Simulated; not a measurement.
System: EuAl₂Ga₂, space group I4/mmm (No. 139).

Structure:
```xyz
5
Lattice="-2.1658 2.1658 5.5551 2.1658 -2.1658 5.5551 2.1658 2.1658 -5.5551" Properties=species:S:1:pos:R:3 pbc="T T T"
Al    0.0000    2.1658    2.7775
Al    2.1658    0.0000    2.7775
Eu    0.0000    0.0000    0.0000
Ga    0.0000    0.0000    6.8283
Ga    0.0000    0.0000    4.2819
```

Input of one of the runs behind the figure:
```
crystal:
  lattice:
    - [-2.1657731471, 2.1657731471, 5.5550689241]
    - [2.1657731471, -2.1657731471, 5.5550689241]
    - [2.1657731471, 2.1657731471, -5.5550689241]
  atoms:
    - { symbol: Al, position: [0.75, 0.25, 0.5] }
    - { symbol: Al, position: [0.25, 0.75, 0.5] }
    - { symbol: Eu, position: [0.0, 0.0, 0.0] }
    - { symbol: Ga, position: [0.6145964224, 0.6145964224, 0.0] }
    - { symbol: Ga, position: [0.3854035776, 0.3854035776, 0.0] }
basis:
  ecutwfc: 420
  ecutrho_ratio: 4
kpoints:
  mp_grid: { grid: [8, 8, 8] }
hamiltonian:
  xc: pbe
  hubbard: { sites: [{ species: Eu, l: f, u_eff: 6.0 }] }
scf:
  occupations: { method: gaussian, width: 0.05 }
output:
  forces: true
  stress: true
  eigenvalues: true
  populations: true
  hubbard: { sites: [{ species: Eu, l: f }] }
```

Run as:
```bash
dft run input.yaml --threads 4 --pin off --max-ram 7168MiB --backend cpu --events-out ev --progress --plain --runs-dir out
```

Calculation: plane-wave density functional theory, PAW datasets, Gaussian smearing 0.05 eV: magnetic starts at the geometry given; energies counted from the first row's state on a like mesh; signs (u up, d down) over the magnetic atoms in order. Level: PBE+U, collinear spin. Hubbard U_eff: Eu 6 eV.

- PAW set: soft_2
- wave cutoff: 420 eV
- k mesh of first row: 8×8×8

Key: 1 = ferromagnetic (signs u); 2 = no spin polarisation; 3 = small parallel starting moments (signs u).

What does the calculation give for the energy relative to the first start of each magnetic start?

Among these starts the lowest are no. 1 and no. 3, which are equal within what the calculation resolves; no. 2 is 1941 meV/atom higher.

| magnetic start | energy relative to the first start (meV/atom) | largest moment (μB) | pressure (GPa) |
| --- | --- | --- | --- |
| no. 1 | 0 | 6.936 | 0.00 |
| no. 2 | 1941 | 0.000 | −1.66 |
| no. 3 | 0 | 6.936 | 0.00 |

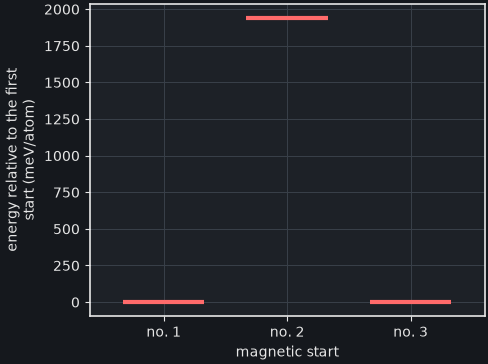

Wall time of the runs with 5 atoms in the input, where recorded: PBE+U single point (2 runs), 10 to 15 s each; PBE+U fixed-volume relaxation, 23 s. They ran on 4 threads of Arm Neoverse V2. This isn't a like-for-like benchmark. The hosts were shared, and the program was a development build.
